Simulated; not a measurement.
# Al$_{12}$O: one change and its effect

System: Al$_{12}$O (slab, 13 atoms in the cell).
Method of the first run: DFT PBE, scalar-relativistic, plane waves, PAW, spin-polarised.

The structure derives from an entry of the Crystallography Open Database. Text and figures count atoms from 1; the logs count them from 0 in places.

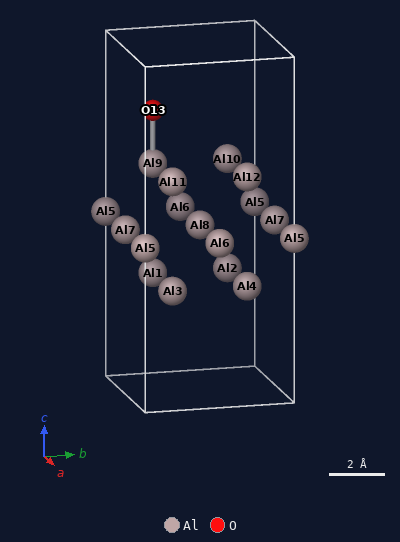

Fig. 1: The input geometry (ball-and-stick view of the cell of the calculation, with the vacuum cut short, seen slightly off an axis; atoms are numbered from 1 in the order of the input).

The input, the first run:
```yaml
crystal:
  lattice:
    - [5.7143028096, 0.0, 0.0]
    - [0.0, 5.7143028096, 0.0]
    - [0.0, 0.0, 21.1750228481]
  atoms:
    - { symbol: Al, position: [0.25, 0.25, 0.1889018033] }
    - { symbol: Al, position: [0.25, 0.75, 0.1889018033] }
    - { symbol: Al, position: [0.75, 0.25, 0.1889018033] }
    - { symbol: Al, position: [0.75, 0.75, 0.1889018033] }
    - { symbol: Al, position: [0.0, 0.0, 0.2873686073] }
    - { symbol: Al, position: [0.0, 0.5, 0.2873686073] }
    - { symbol: Al, position: [0.5, 0.0, 0.2873686073] }
    - { symbol: Al, position: [0.5, 0.5, 0.2873686073] }
    - { symbol: Al, position: [0.25, 0.25, 0.3860691394] }
    - { symbol: Al, position: [0.25, 0.75, 0.3860691394] }
    - { symbol: Al, position: [0.75, 0.25, 0.3860691394] }
    - { symbol: Al, position: [0.75, 0.75, 0.3860691394] }
    - { symbol: O, position: [0.25, 0.25, 0.4819368046], spin: 2.0 }
basis:
  ecutwfc: 420
kpoints:
  mp_grid: { grid: [5, 5, 1] }
hamiltonian:
  xc: pbe
scf:
  occupations: { method: gaussian, width: 0.1 }
output:
  forces: true
  eigenvalues: true
  populations: true
magnetization:
  spin_polarized: true
efield:
  axis: 3
  dipole_correction: true
  ramp_width: 0.04
```

Command:
```bash
dft run input.yaml --threads 4 --pin off --max-ram 12288MiB --backend cpu --events-out ev --progress --plain --runs-dir out
```

Hardware: 4 threads of Arm Neoverse V1, 24 GiB of memory available, shared host.

Output, shortened to warnings, some set-up lines, iterations and results (the first run):
```
Basis set: ecut = 420 eV, 13611 PW (Γ), exchange–correlation on 80×80×288 points (8 copies of the dense FFT grid, shifted against one another)
Symmetry: 8 space group operations
k-points: 6 of 25
Initial density: superposition of atomic densities (neutral atoms: chi_scale 0, normalization atom)
[...]
SCF iter   1: F=—  HF=-7014.456485 eV  |F-HF|=—  |Δ(HF+E_count)|=         —  Δρ=3.76e-2 (↑8.03e-3 ↓3.76e-2)  dr2=2.25e1  dr2_m=2.49e0  M=0.210 μB ∫|m|=0.527 μB  β_m=0.30  …
SCF iter   2: F=—  HF=-7012.527320 eV  |F-HF|=—  |Δ(HF+E_count)|=    1.93e0  Δρ=2.19e-2 (↑6.21e-3 ↓2.19e-2)  dr2=9.60e0  dr2_m=9.29e-1  M=0.317 μB ∫|m|=0.619 μB  β_m=0.30  …
SCF iter   3: F=—  HF=-7012.996215 eV  |F-HF|=—  |Δ(HF+E_count)|=   4.69e-1  Δρ=2.69e-2 (↑1.97e-2 ↓2.69e-2)  dr2=3.69e1  dr2_m=1.03e-1  M=1.463 μB ∫|m|=1.705 μB  β_m=1.00  …
SCF iter   4: F=—  HF=-7012.206699 eV  |F-HF|=—  |Δ(HF+E_count)|=   7.90e-1  Δρ=1.94e-2 (↑1.47e-2 ↓1.94e-2)  dr2=1.83e1  dr2_m=4.46e-2  M=1.396 μB ∫|m|=1.945 μB  β_m=1.00  …
SCF iter   5: F=—  HF=-7011.361334 eV  |F-HF|=—  |Δ(HF+E_count)|=   8.45e-1  Δρ=1.51e-2 (↑6.79e-3 ↓1.51e-2)  dr2=2.11e0  dr2_m=7.24e-1  M=0.579 μB ∫|m|=0.933 μB  β_m=0.30  …
[... 12 lines ...]
SCF iter  18: F=—  HF=-7011.520644 eV  |F-HF|=—  |Δ(HF+E_count)|=   2.59e-6  Δρ=4.66e-6 (↑4.66e-6 ↓4.22e-6)  dr2=8.37e-7  dr2_m=5.10e-8  M=0.783 μB ∫|m|=0.882 μB  β_m=0.88  …
SCF iter  19: F=—  HF=-7011.520644 eV  |F-HF|=—  |Δ(HF+E_count)|=   3.53e-7  Δρ=1.01e-6 (↑1.01e-6 ↓9.95e-7)  dr2=4.45e-8  dr2_m=4.40e-9  M=0.784 μB ∫|m|=0.883 μB  β_m=0.94  …
SCF iter  20: F=—  HF=-7011.520645 eV  |F-HF|=—  |Δ(HF+E_count)|=   5.87e-8  Δρ=4.79e-7 (↑4.21e-7 ↓4.79e-7)  dr2=4.88e-9  dr2_m=1.00e-9  M=0.784 μB ∫|m|=0.883 μB  β_m=0.96  …
SCF iter  21: F=-7011.520645 eV  HF=-7011.520645 eV  |F-HF|=1.48e-9  |Δ(HF+E_count)|=   1.40e-8  Δρ=2.33e-7 (↑2.01e-7 ↓2.33e-7)  dr2=6.35e-10  dr2_m=2.50e-10  M=0.784 μB …
SCF 1 converged in 21 iterations: F = -7011.520645 eV  dr2 = 6.35e-10
SCF converged after 21 iterations
Magnetization: 0.7842 μB (21.3921 up, 20.6079 down)
Absolute magnetization: 0.8848 μB (∫|ρ↑−ρ↓|, with the PAW one-centre terms)
Spin contamination: 0.0517 ħ² per cell (⟨S²⟩ above its minimum at these occupations)
Per-site moments (μB) at R_I (Å): [(0.03558377048503277, 1.17857495448), (0.006327681204594136, 1.17857495448), (0.006327681204594122, 1.17857495448), (0.032709783297313486, 1.17857495448), (0.010478954773076029, 1.1785749544800002), (0.010478954773076069, 1.1785749544800002), (0.01047895477307606, …
Free energy (F): -7011.520645 eV
Harris-Foulkes:  -7011.520645 eV  (|F-HF|=1.48e-9)
Internal energy: -7011.483942 eV  (E = F + TS)
E sigma→0 (E₀):  -7011.502293 eV
Entropy (-TS):   -0.036703 eV (-2.823 meV/atom)
Fermi energy:    -1.584335 eV
Dipole field:    D = -0.114266 V/Å  (p = -0.436621 e·Å, saw-weighted, corrected)
Work function:   Φ+ = 6.8141 eV   Φ− = 4.3945 eV
Levels:          The Fermi level and band energies are counted from a zero that moves with the ramp; work functions are not
--- Per-component energies (eV) ---
  E_band       = -239.873106
  E_kinetic    = 417.470835
  E_local      = -7548.456631  (includes V_loc(G=0)·N_el)
  E_nonlocal   = 174.088469
  E_hartree    = 3608.590960
  E_xc         = -535.655815
  E_vxc        = -421.414289  (∫ρ·V_xc dr)
  E_paw        = -5763.228402  (= ΣΔE_a)
  E_vpaw       = -76.744167  (= ΣTr[D̂ρ^β])
  E_aug_tail   = 0.002230  (compensation charges beyond the density's cutoff)
  E_efield     = 0.024945  (sawtooth field / dipole correction)
  E_vefield    = -2.001709  (∫n·V_field dr)
  E_ewald      = 2635.679466
  E_smearing   = -0.036703  (= −TS)
  E_closure    = -0.000000  (closes the sum)
  Σ components = -7011.520645   (vs F -7011.520645, Δ=0.00e0)
--- Forces (eV/Å), atoms counted from 1 ---
  atom   1  Al     0.00000000    -0.00000000     0.11144385
  atom   2  Al     0.00000000     0.00000000     0.07586387
  atom   3  Al     0.00000000    -0.00000000     0.07586387
  atom   4  Al    -0.00000000     0.00000000    -0.02043743
  atom   5  Al     0.03194057     0.03194057     0.04969290
  atom   6  Al     0.03194057    -0.03194057     0.04969290
  atom   7  Al    -0.03194057     0.03194057     0.04969290
  atom   8  Al    -0.03194057    -0.03194057     0.04969290
  atom   9  Al     0.00000000     0.00000000     3.37661949
  atom  10  Al     0.00000000     0.00000000     0.20274617
  atom  11  Al     0.00000000    -0.00000000     0.20274617
[...]
```

For the second run the input was changed thus:
```diff
-    - { symbol: O, position: [0.25, 0.25, 0.4819368046], spin: 2.0 }
+    - { symbol: O, position: [0.3333333333, 0.3333333333, 0.5008269849], spin: 2.0 }
```

How does the second run compare with the first run?

With the same functional and potentials, the second run lies 126.1 meV per atom higher. The net moment of the cell goes from 0.78 to 1.06 μB. The largest force goes from 4.279 to 2.703 eV/Å. The work function goes from 6.81 to 6.75 eV. The SCF takes 50 iterations against 21. The irreducible k-points go from 6 to 9. On the same kind of shared host the second run took about 4.7 times as long.

Output, shortened to warnings, some set-up lines, iterations and results (the second run):
```
Basis set: ecut = 420 eV, 13611 PW (Γ), exchange–correlation on 80×80×288 points (8 copies of the dense FFT grid, shifted against one another)
Symmetry: 2 space group operations
k-points: 9 of 25 (time reversal used)
Initial density: superposition of atomic densities (neutral atoms: chi_scale 0, normalization atom)
[...]
SCF iter   1: F=—  HF=-7012.854954 eV  |F-HF|=—  |Δ(HF+E_count)|=         —  Δρ=3.89e-2 (↑7.52e-3 ↓3.89e-2)  dr2=2.79e1  dr2_m=2.43e0  M=0.208 μB ∫|m|=0.528 μB  β_m=0.30  …
SCF iter   2: F=—  HF=-7010.724639 eV  |F-HF|=—  |Δ(HF+E_count)|=    2.13e0  Δρ=1.96e-2 (↑5.68e-3 ↓1.96e-2)  dr2=1.01e1  dr2_m=5.75e-1  M=0.490 μB ∫|m|=0.789 μB  β_m=0.30  …
SCF iter   3: F=—  HF=-7011.353718 eV  |F-HF|=—  |Δ(HF+E_count)|=   6.29e-1  Δρ=3.12e-2 (↑1.30e-2 ↓3.12e-2)  dr2=3.59e1  dr2_m=5.69e-1  M=2.159 μB ∫|m|=2.293 μB  β_m=1.00  …
SCF iter   4: F=—  HF=-7011.351937 eV  |F-HF|=—  |Δ(HF+E_count)|=   1.78e-3  Δρ=2.35e-2 (↑1.46e-2 ↓2.35e-2)  dr2=2.83e1  dr2_m=1.39e-1  M=2.555 μB ∫|m|=2.729 μB  β_m=1.00  …
SCF iter   5: F=—  HF=-7011.107947 eV  |F-HF|=—  |Δ(HF+E_count)|=   2.44e-1  Δρ=1.90e-2 (↑1.71e-2 ↓1.90e-2)  dr2=2.35e1  dr2_m=8.04e-3  M=2.636 μB ∫|m|=2.819 μB  β_m=1.00  …
[... 41 lines ...]
SCF iter  47: F=—  HF=-7009.881230 eV  |F-HF|=—  |Δ(HF+E_count)|=   5.97e-7  Δρ=3.39e-6 (↑3.39e-6 ↓2.07e-6)  dr2=9.79e-8  dr2_m=3.65e-8  M=1.062 μB ∫|m|=1.421 μB  …
SCF iter  48: F=—  HF=-7009.881231 eV  |F-HF|=—  |Δ(HF+E_count)|=   1.80e-7  Δρ=2.09e-6 (↑1.79e-6 ↓2.09e-6)  dr2=6.56e-8  dr2_m=5.29e-9  M=1.062 μB ∫|m|=1.421 μB  …
SCF iter  49: F=-7009.881231 eV  HF=-7009.881231 eV  |F-HF|=7.32e-9  |Δ(HF+E_count)|=   1.54e-9  Δρ=9.39e-7 (↑3.10e-7 ↓9.39e-7)  dr2=1.09e-8  dr2_m=1.71e-9  M=1.062 μB …
SCF iter  50: F=-7009.881231 eV  HF=-7009.881231 eV  |F-HF|=7.34e-9  |Δ(HF+E_count)|=  2.73e-12  Δρ=9.39e-7 (↑3.10e-7 ↓9.39e-7)  dr2=1.09e-8  dr2_m=1.71e-9  M=1.062 μB …
SCF 1 converged in 50 iterations: F = -7009.881231 eV  dr2 = 1.09e-8
at 15 of the mixer's solves, the last at iteration 43, it left a direction of its history that read negative out of its fit and stepped the other way along it
SCF converged after 50 iterations
Magnetization: 1.0620 μB (21.5310 up, 20.4690 down)
Absolute magnetization: 1.4234 μB (∫|ρ↑−ρ↓|, with the PAW one-centre terms)
Spin contamination: 0.1946 ħ² per cell (⟨S²⟩ above its minimum at these occupations)
Per-site moments (μB) at R_I (Å): [(0.006542103215157476, 1.17857495448), (-0.006443267823561387, 1.17857495448), (-0.006443267823561357, 1.17857495448), (0.009952195789511195, 1.17857495448), (0.0037496775387159966, 1.1785749544800002), (-0.00291443941227458, 1.1785749544800002), …
Free energy (F): -7009.881231 eV
Harris-Foulkes:  -7009.881231 eV  (|F-HF|=7.34e-9)
Internal energy: -7009.857642 eV  (E = F + TS)
E sigma→0 (E₀):  -7009.869436 eV
Entropy (-TS):   -0.023589 eV (-1.815 meV/atom)
Fermi energy:    -1.542981 eV
Dipole field:    D = -0.110750 V/Å  (p = -0.423187 e·Å, saw-weighted, corrected)
Work function:   Φ+ = 6.7473 eV   Φ− = 4.4021 eV
Levels:          The Fermi level and band energies are counted from a zero that moves with the ramp; work functions are not
--- Per-component energies (eV) ---
  E_band       = -240.122342
  E_kinetic    = 415.148502
  E_local      = -7253.990669  (includes V_loc(G=0)·N_el)
  E_nonlocal   = 175.172271
  E_hartree    = 3461.440550
  E_xc         = -534.486612
  E_vxc        = -419.796446  (∫ρ·V_xc dr)
  E_paw        = -5763.340005  (= ΣΔE_a)
  E_vpaw       = -76.937157  (= ΣTr[D̂ρ^β])
  E_aug_tail   = 0.002210  (compensation charges beyond the density's cutoff)
  E_efield     = 0.023434  (sawtooth field / dipole correction)
  E_vefield    = -2.606107  (∫n·V_field dr)
  E_ewald      = 2490.172678
  E_smearing   = -0.023589  (= −TS)
  E_closure    = -0.000000  (closes the sum)
  Σ components = -7009.881231   (vs F -7009.881231, Δ=0.00e0)
--- Forces (eV/Å), atoms counted from 1 ---
  atom   1  Al     0.01494256     0.01494256     0.10372099
  atom   2  Al     0.00647222    -0.02362573     0.05197687
  atom   3  Al    -0.02362573     0.00647222     0.05197687
  atom   4  Al    -0.01053792    -0.01053792    -0.06541336
  atom   5  Al    -0.02863179    -0.02863179    -0.00172171
  atom   6  Al     0.02323372     0.02913053     0.03417872
  atom   7  Al     0.02913053     0.02323372     0.03417872
  atom   8  Al    -0.01341870    -0.01341870     0.08205745
[...]
```

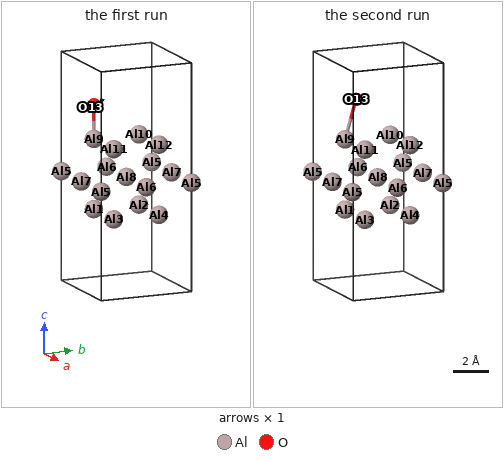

Fig. 2: The two input geometries at one scale (ball-and-stick view of the cell of the calculation, with the vacuum cut short, seen slightly off an axis). The black arrows on the first give the shifts of the atoms relative to the cell, at true length. O13 moves most: 0.78 Å. Al stays in place. The lattice vectors keep their values. Among the contacts that change: Al9–O13 2.030 → 2.522 Å.

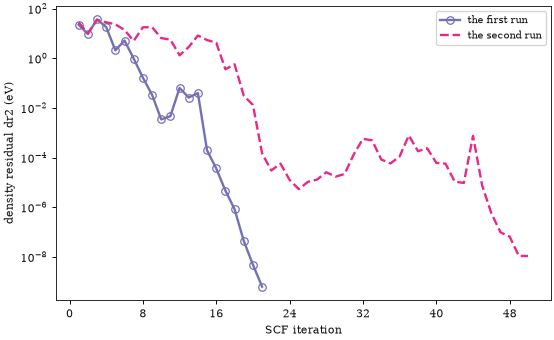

Fig. 3: Convergence of the two runs: density residual dr2 against the SCF iteration. The first run takes 21 iterations in all, and the second run takes 50.

The two runs side by side:

```csv
quantity,the first run,the second run
outcome,converged,converged
free energy per atom (eV),−539.3477,−539.2216
"energy per atom, smearing taken to zero (eV)",−539.3463,−539.2207
gap on the mesh (eV),0.00,0.00
net moment of the cell (μB),0.78,1.06
absolute moment of the cell (μB),0.88,1.42
work function (eV),6.81,6.75
largest force (eV/Å),4.279,2.703
SCF iterations,21,50
irreducible k-points,6,9
plane waves at Γ,13611,13611
wall time (shared host),15 s,71 s
```

For the second run: Warnings: no lower state was ruled out.
